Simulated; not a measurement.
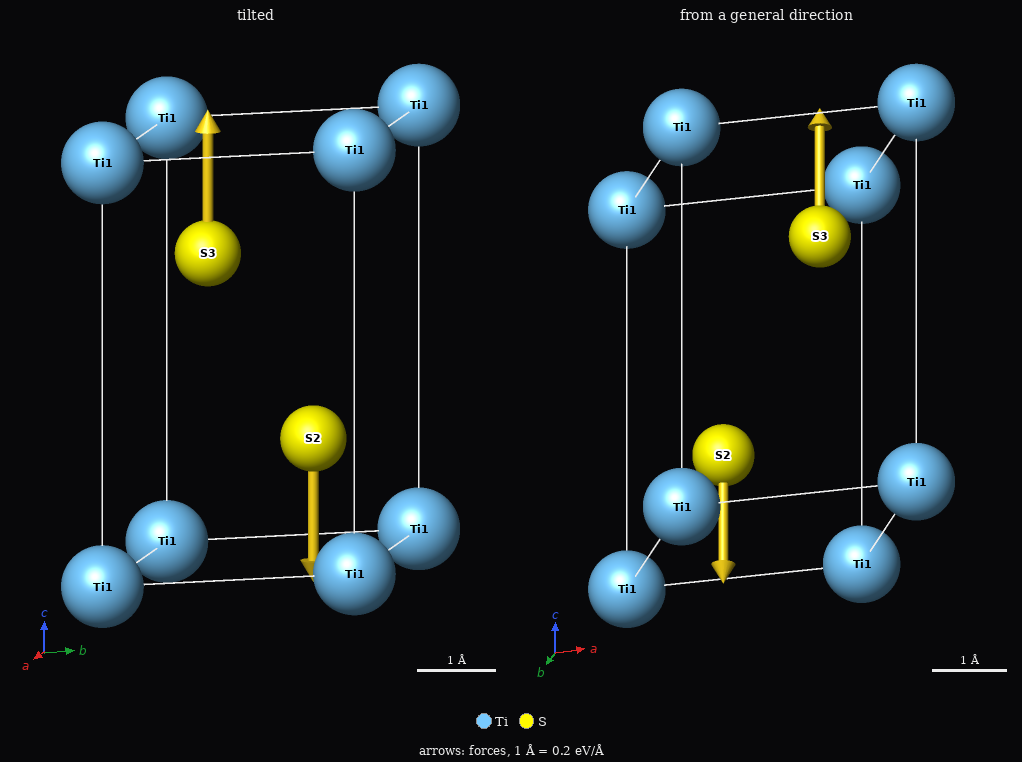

Shown here is a spheres-only view of the crystal, taken slightly off an axis and from a general direction. Lines trace the edges of the simulation cell. The arrows are the computed forces on the atoms.

System: TiS₂. The calculation used an electronic-structure code, DFT LDA, scalar-relativistic, plane waves, PAW, with plane waves up to 420 eV, k-grid 12×12×8, Gaussian smearing of 0.1 eV, no spin polarisation.

Question: Is this an equilibrium geometry?

Answer: No. The atoms still feel forces of up to about 0.29 eV/Å, far above a usual threshold of 0.01 to 0.03 eV/Å.

Question: Identify the atom with the maximum force.

Answer: S2 and S3, about 0.29 eV/Å.

The cell started as a structure as deposited in the Crystallography Open Database. Earlier steps of the study may have refined or changed the cell and positions. It was run through an electronic-structure code as a DFT input.

Timing: the LDA single point behind this (3 atoms in its input) needed 42 s on one thread of Arm Neoverse V1, with a peak memory of 0.47 GiB. The host was shared with other jobs. The program was a development build.
